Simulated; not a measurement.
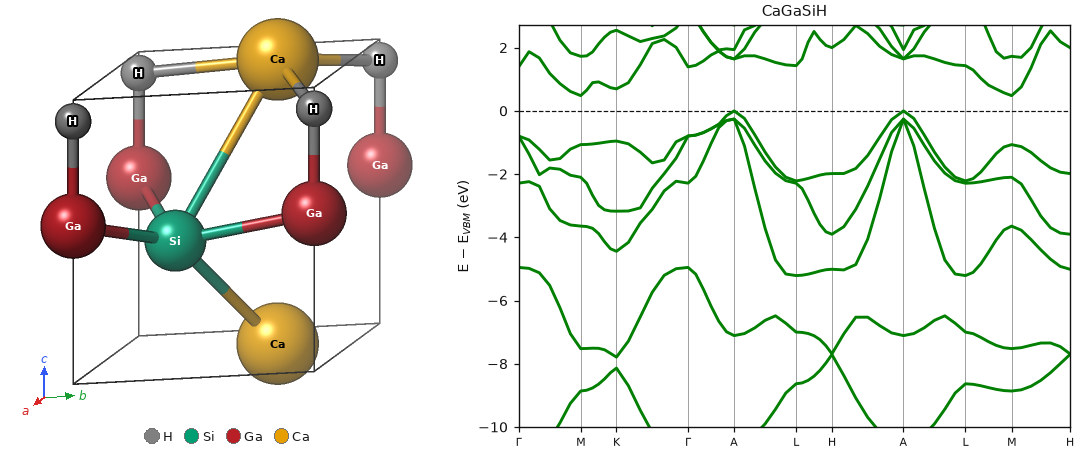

What does this figure show?

Band structure of CaGaSiH, space group P3m1, 4 atoms in the cell, beside the structure. DFT with r2SCAN, PAW plane waves, no spin polarisation, 7×7×6 k mesh, 500 eV cutoff. Energies are counted from the top of the valence band. The path runs straight from each named point to the next. The path has few k points, so lines between them are rough.

The bands leave a gap. The gap along this path is 0.48 eV and indirect, from the valence-band top at A to the conduction-band bottom at M; the smallest direct gap is 1.55 eV, at M. The top valence level at A is a single band, not degenerate (spin aside). The top valence band spans 2.2 eV and the lowest conduction band 2.2 eV. The direct gaps are 3.65 eV at L, 1.65 eV at K and 2.19 eV at Γ.

The run behind this (4 atoms in its input) took 65 s on one thread (processor not recorded). The program was a development build.
